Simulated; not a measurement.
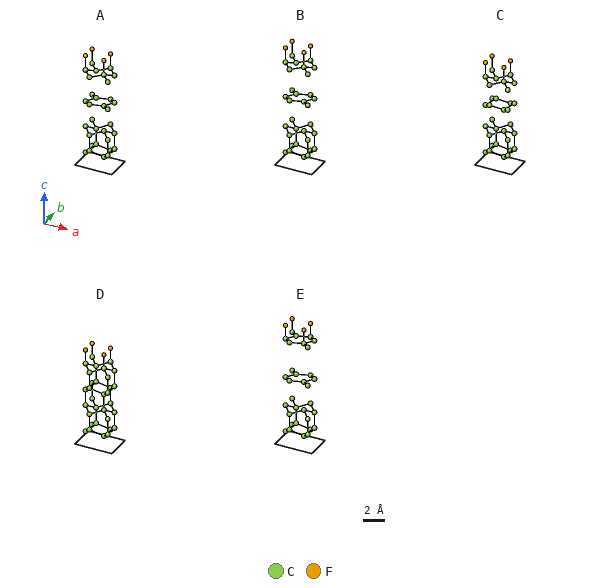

5 geometries from one constrained relaxation of a slab of composition C₈F (cut from the P6_3/mmc phase), in shuffled order. Style: ball-and-stick. Shown: the 2 × 2 repeat of the cell, outlined in the plane, without the vacuum, slightly off an axis.

Case: F put at a top C site. The slab is the (0 0 1) face of C with F on it. 4 atoms are held fixed.

Level of theory: DFT PBEsol, scalar-relativistic, plane waves, PAW. Settings: plane-wave cutoff 420 eV; k-point mesh 12 × 12 × 1; occupations gaussian; smearing width 0.05 eV; collinear spin; dipole correction; atoms relaxed in a fixed cell; force threshold 0.03 eV/Å; at most 70 steps.

**Order the frames from highest to lowest energy.**

E, B, A, C, D. They are steps 0, 6, 10, 14, 21, at +5.475 eV per cell of the calculation, +3.642 eV per cell of the calculation, +3.531 eV per cell of the calculation, +2.104 eV per cell of the calculation relative to the last. The largest move is that of a C atom, 3.00 Å along the normal (−c). Largest moves by element: C 3.00 Å, F 2.47 Å. The lattice vectors keep their values. Among the contacts that change: C–C 3.818 → 1.559 Å, C–C 2.804 → 1.560 Å, C–C 1.443 → 1.531 Å, C–F 1.340 → 1.358 Å. New near contacts form, among them: C–C (2.80 → 1.56 Å), C–C (3.82 → 1.56 Å). Bond angles that change, for instance: C–C–F 90.0° → 109.5°, C–C–C 120.0° → 109.4°. After 20 accepted moves (21 points after the start) the energy has fallen by 5.475 eV per cell of the calculation. Largest force component left free by the constraints: 9.9 eV/Å at the start, 0.016 eV/Å at the end. 1 step only repeated the SCF at the same geometry. The run may lie on a higher electronic state than the lowest, so the end point isn't shown to be the ground-state structure.

Limits of the set-up: the periodic images lie only 2.5 Å apart, so the values are limited by the cell's size.

Run time: the PBEsol relaxation behind this (9 atoms in its input) took 13 min of wall time on 2 threads of AMD EPYC (Zen 3), with a peak memory of 0.62 GiB. The command was `dft run input.yaml --threads 2 --pin off --max-ram 5120MiB --backend cpu --events-out ev --progress --plain --runs-dir out`. The host was shared, so the time is rough. The program was a development build.
